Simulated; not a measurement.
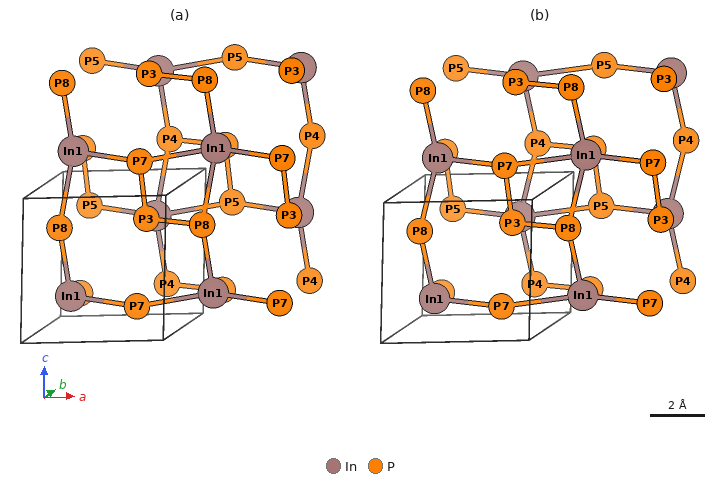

Left: a crystal of InP3 (set up in R-3m). Right: the same structure after one change, at the same scale. The picture is a ball-and-stick view of the cell of the calculation, repeated 2 × 1 × 2 with one cell outlined, seen slightly off an axis.

All numbers below come from DFT r2SCAN, scalar-relativistic, plane waves, PAW. (plane-wave cutoff 500 eV; k-point mesh 6 × 6 × 6; occupations gaussian; smearing width 0.1 eV; no spin polarisation)

What was changed?

Biaxial strain in the a–b plane, +4.0 %, is applied. The c axis and the atoms are relaxed.

How do the computed properties respond?

The energy rises by 19.7 meV per atom. Pressure: 0.0 GPa before, −2.5 GPa after. The principal stresses (compression positive) are −2.4 GPa along [1 1 0], −5.1 GPa along [1 −1 0], none along the third axis. It is metallic before and after. The volume changes by +4.9 %, with a = b 5.479 → 5.698 Å (+4.0 %), c 5.479 → 5.317 Å (−3.0 %), α 86.1° → 86.0°, β 86.1° → 86.0°. The largest moves relative to the cell, 0.096 Å, are those of In atoms. By element the largest moves are In 0.096 Å, P 0.070 Å. Near-neighbour distances before and after: In–P 2.923 → 2.828 to 3.088 Å, In–P 2.664 → 2.677 to 2.717 Å, P–P 2.205 → 2.205 to 2.219 Å. The space group (tolerance 0.01 Å) goes from R-3m (No. 166) to C2/m (No. 12).

Wall-clock times with 8 atoms in the input, where recorded: r2SCAN single point, 8 s; r2SCAN cell relaxation, 2.1 min. They ran on 2 threads of Intel Xeon Platinum 8488C (Sapphire Rapids). The times give a sense of scale, and aren't a controlled comparison. The hosts were shared with other jobs. The program was a development build.
